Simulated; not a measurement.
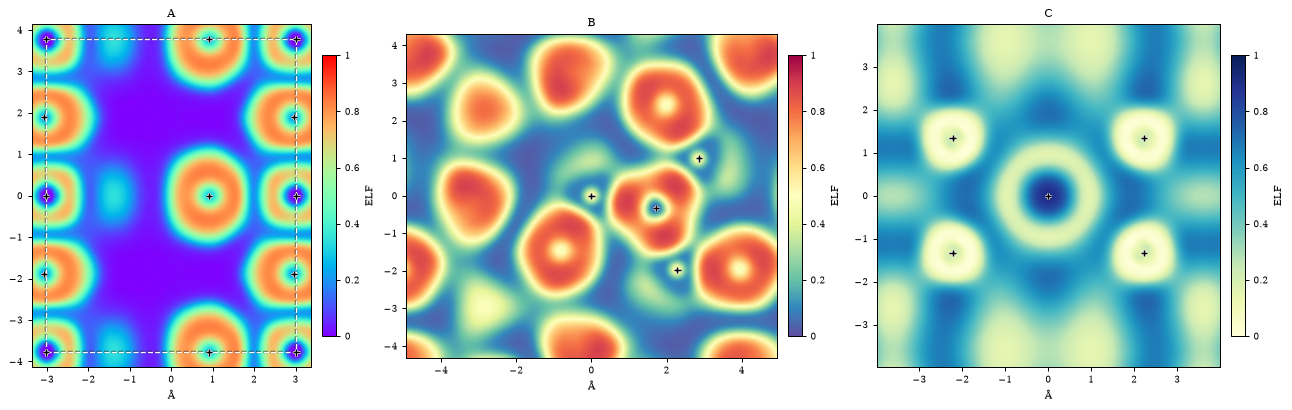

The electron localisation function of 3 systems, each on a plane through atoms (crosses mark nuclei in the plane).

Method: DFT PBEsol, scalar-relativistic, plane waves, PAW.

System 1: MnAl$_{12}$, the (001) plane of the conventional cell. Space group Im-3; a structure from a database of computed crystals, not necessarily the ambient phase; changed on purpose from its base cell (volume × 0.94, shape and atoms relaxed); computed pressure about 7 GPa in this cell; computed without spin polarisation.

```
Mn Al
1.0
     7.27045    0.00000    0.00000
     0.00000    7.27045    0.00000
     0.00000    0.00000    7.27045
Mn Al
2 24
Direct
  0.00000 0.00000 0.00000
  0.50000 0.50000 0.50000
  0.81578 0.00000 0.30635
  0.31578 0.50000 0.80635
  0.18422 0.00000 0.69365
  0.68422 0.50000 0.19365
  0.31578 0.50000 0.19365
  0.81578 0.00000 0.69365
  0.18422 0.00000 0.30635
  0.68422 0.50000 0.80635
  0.00000 0.30635 0.81578
  0.50000 0.80635 0.31578
  0.00000 0.69365 0.18422
  0.50000 0.19365 0.68422
  0.50000 0.19365 0.31578
  0.00000 0.69365 0.81578
  0.00000 0.30635 0.18422
  0.50000 0.80635 0.68422
  0.30635 0.81578 0.00000
  0.80635 0.31578 0.50000
  0.69365 0.18422 0.00000
  0.19365 0.68422 0.50000
  0.19365 0.31578 0.50000
  0.69365 0.81578 0.00000
  0.30635 0.18422 0.00000
  0.80635 0.68422 0.50000
```

System 2: Si$_{3}$N$_{4}$, the (111) plane of the conventional cell. Space group I-43d; computed pressure about −2 GPa in this cell.

```
Si N
1.0
     6.47470    0.00000    0.00000
     0.00000    6.47470    0.00000
     0.00000    0.00000    6.47470
Si N
12 16
Direct
  0.87500 0.00000 0.25000
  0.37500 0.50000 0.75000
  0.25000 0.87500 0.00000
  0.75000 0.37500 0.50000
  0.12500 0.50000 0.25000
  0.62500 0.00000 0.75000
  0.25000 0.12500 0.50000
  0.75000 0.62500 0.00000
  0.00000 0.25000 0.87500
  0.50000 0.75000 0.37500
  0.50000 0.25000 0.12500
  0.00000 0.75000 0.62500
  0.28140 0.28140 0.28140
  0.78140 0.78140 0.78140
  0.03140 0.96860 0.46860
  0.53140 0.46860 0.96860
  0.71860 0.21860 0.28140
  0.21860 0.71860 0.78140
  0.46860 0.03140 0.96860
  0.96860 0.53140 0.46860
  0.28140 0.71860 0.21860
  0.78140 0.21860 0.71860
  0.03140 0.03140 0.03140
  0.53140 0.53140 0.53140
  0.21860 0.28140 0.71860
  0.71860 0.78140 0.21860
  0.96860 0.46860 0.03140
  0.46860 0.96860 0.53140
```

System 3: W$_{3}$O$_{8}$, the (110) plane of the calculation cell. Space group Cmmm; a cell that goes back to a database of computed crystals (as listed there, or changed since), not necessarily the ambient phase.

```yaml
crystal:
  lattice:
    - [6.04121, -3.78389, 0.12027]
    - [6.04121, 3.78389, 0.12027]
    - [-2.67635, 0.00000, 5.41764]
  atoms:
    - { symbol: W, position: [0.84280, 0.84280, 0.31444] }
    - { symbol: W, position: [0.34280, 0.34280, 0.31444] }
    - { symbol: W, position: [0.65719, 0.65719, 0.68557] }
    - { symbol: W, position: [0.15719, 0.15719, 0.68557] }
    - { symbol: W, position: [0.00000, 0.00000, 0.00001] }
    - { symbol: W, position: [0.50000, 0.50000, 0.00001] }
    - { symbol: O, position: [0.16812, 0.16812, 0.04287] }
    - { symbol: O, position: [0.66812, 0.66812, 0.04286] }
    - { symbol: O, position: [0.33187, 0.33187, 0.95712] }
    - { symbol: O, position: [0.83187, 0.83187, 0.95712] }
    - { symbol: O, position: [0.52145, 0.52145, 0.33629] }
    - { symbol: O, position: [0.02145, 0.02145, 0.33628] }
    - { symbol: O, position: [0.97855, 0.97855, 0.66372] }
    - { symbol: O, position: [0.47855, 0.47855, 0.66372] }
    - { symbol: O, position: [0.75000, 0.75000, 0.49999] }
    - { symbol: O, position: [0.25000, 0.25000, 0.50000] }
    - { symbol: O, position: [0.75000, 0.25000, 0.00001] }
    - { symbol: O, position: [0.25000, 0.75000, 0.00001] }
    - { symbol: O, position: [0.40421, 0.90421, 0.69165] }
    - { symbol: O, position: [0.90421, 0.40421, 0.69165] }
    - { symbol: O, position: [0.59579, 0.09579, 0.30834] }
    - { symbol: O, position: [0.09579, 0.59579, 0.30834] }
```

Question: Match each panel to its system.

Answer: Panel A is system 3, W$_{3}$O$_{8}$: the plane holds W and O. W–O (1.89 Å): the ELF peaks at about 0.80 in the valence shell of O, 0.5 Å from its nucleus, and drops to about 0.20 between the two atoms. Panel B is system 2, Si$_{3}$N$_{4}$: the plane holds Si and N. Si–N (1.75 Å): the ELF peaks at about 0.90 between the atoms (a shared but strongly polarised pair). Panel C is system 1, MnAl$_{12}$: the plane holds Mn and Al. Mn–Al (2.60 Å): the ELF is about 0.45 at the midpoint.

Wall-clock times: PBEsol single point (14 atoms), 2.8 s; PBEsol relaxation (13 atoms), 12 s; PBEsol cell relaxation (22 atoms), 7 min. They ran on 4 threads of virtual AMD Turin (Zen 5). Launch command: `dft run input.yaml --threads 4 --pin off --max-ram 10240MiB --backend cpu --events-out ev --progress --plain --runs-dir out`. This isn't a like-for-like benchmark. The hosts were shared with other jobs. The program was a development build.
